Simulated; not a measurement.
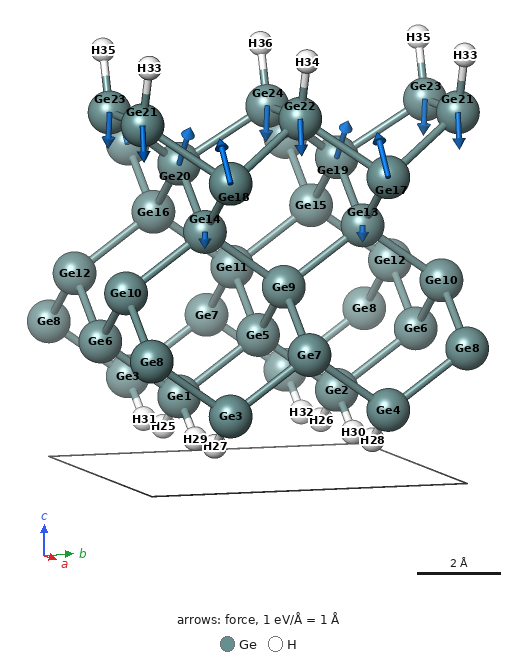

Starting geometry of a slab of composition Ge$_{2}$H (cut from the Fd-3m phase) with the computed forces as blue arrows. The picture is a ball-and-stick view of the cell of the calculation, outlined in the plane, without the vacuum, seen slightly off an axis.

Case: clean slab, lower planes held. The slab is the (1 0 0) face of Ge. 12 atoms are held fixed.

These are results of DFT PBE+D3(BJ), scalar-relativistic, plane waves, PAW, not measurements. Settings: plane-wave cutoff 420 eV; k-point mesh 3 × 3 × 1; occupations gaussian; smearing width 0.1 eV; no spin polarisation; dipole correction; atoms relaxed in a fixed cell; force threshold 0.03 eV/Å; at most 70 steps.

What follows when this structure is relaxed?

It isn't relaxed: the largest force vector, on Ge atoms, is 1.34 eV/Å. The final displacements follow the starting forces only in part (cosine between the two patterns 0.63). The energy falls by 0.576 eV per cell of the calculation in 3 accepted moves (4 points after the start). Largest force component left free by the constraints: 1 eV/Å at the start, 0.028 eV/Å at the end. 1 step only repeated the SCF at the same geometry. The largest moves, 0.16 Å, are those of H33, H34, H35 and H36. H35 goes at 13° to the normal (−c side). By element the largest moves are H 0.16 Å, Ge 0.16 Å. The lattice vectors keep their values. Near-neighbour distances that change, for instance: Ge17–Ge21 2.572 → 2.466 Å, Ge21–Ge23 2.580 → 2.533 Å, Ge10–Ge13 2.468 → 2.424 Å, Ge11–Ge15 2.468 → 2.507 Å. Bond angles that change, for instance: Ge19–Ge24–Ge20 103.1° → 109.6°, Ge17–Ge13–Ge19 109.5° → 103.7°, H27–Ge3–H31 109.5° → 104.8°.

A run of the PBE+D3(BJ) relaxation behind this (36 atoms in its input) took 2.1 min of wall time on 8 threads of Arm Neoverse V1, with a peak memory of 5.3 GiB. Launch command: `dft run input.yaml --threads 8 --pin off --max-ram 20480MiB --backend cpu --events-out ev --progress --plain --runs-dir out`. The host was shared, and the program was a development build.
